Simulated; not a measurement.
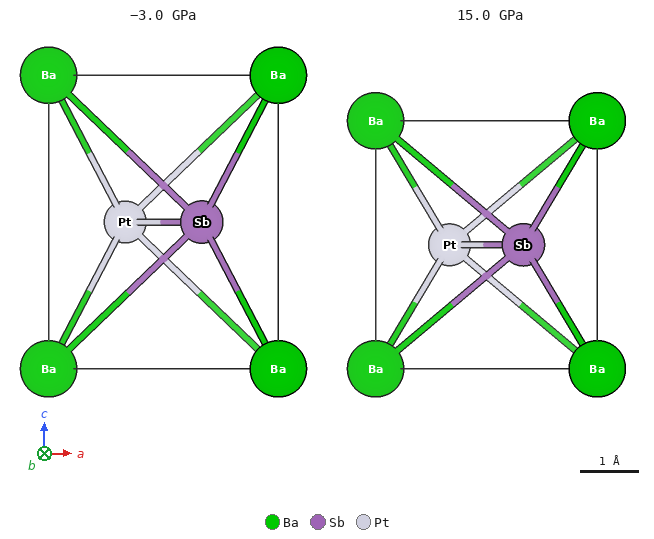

A crystal of BaSbPt (set up in P-6m2), relaxed (cell and atoms) at several target pressures. The picture shows the first and the last member. The picture is a ball-and-stick view of the cell of the calculation, seen along the b axis.

Computed with an electronic-structure code: DFT r2SCAN, scalar-relativistic, plane waves, PAW. Set-up: plane-wave cutoff 500 eV; k-point mesh 12 × 12 × 8 at −3.0 to 8.0, 12 × 12 × 10 at 15.0 GPa; occupations gaussian; smearing width 0.1 eV; no spin polarisation; cell and atoms relaxed; force threshold 0.008 eV/Å.

```json
{"pressure (GPa)": "−3.0", "volume (Å³/atom)": "31.585", "a (Å)": "4.624", "c (Å)": "5.116"}
{"pressure (GPa)": "0.0", "volume (Å³/atom)": "29.835", "a (Å)": "4.573", "c (Å)": "4.942"}
{"pressure (GPa)": "3.0", "volume (Å³/atom)": "28.482", "a (Å)": "4.535", "c (Å)": "4.797"}
{"pressure (GPa)": "8.0", "volume (Å³/atom)": "?", "a (Å)": "?", "c (Å)": "?"}
{"pressure (GPa)": "15.0", "volume (Å³/atom)": "24.840", "a (Å)": "4.462", "c (Å)": "4.323"}
```

Question: Estimate the missing row from the others, and compare with the calculation.

Answer: Murnaghan's form V = V₀(1 + B′P/B₀)^(−1/B′), with V₀ = 29.835 Å³ from the row at zero pressure, fits the other rows with B₀ = 58.4 GPa and B′ = 3.52 (largest miss 0.023 Å³). At 8.0 GPa it gives 29.835 × (1 + 3.52 × 8.0/58.4)^(−1/3.52) = 26.679 Å³ per atom. The calculation gives 26.727 Å³/atom (a = 4.493 Å, c = 4.586 Å). The estimate is 0.048 Å³/atom too low. From the first member to the last: Ba–Pt 3.698 → 3.363 Å, Ba–Sb 3.698 → 3.363 Å, Pt–Sb 2.670 → 2.576 Å.

The whole series:

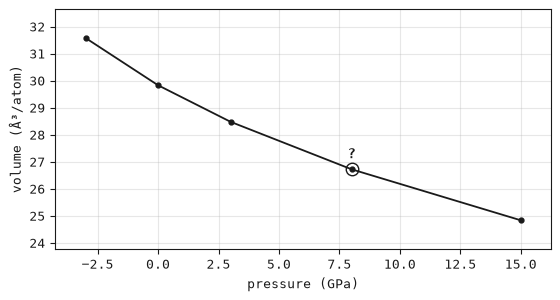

Cost: 5 of the runs behind this (inputs of 3 atoms) took 1.7 to 2.8 min of wall time each (median 2.1 min), on one thread (processor not recorded). Among them: r2SCAN cell relaxation, 2.8 min. The program was a development build.
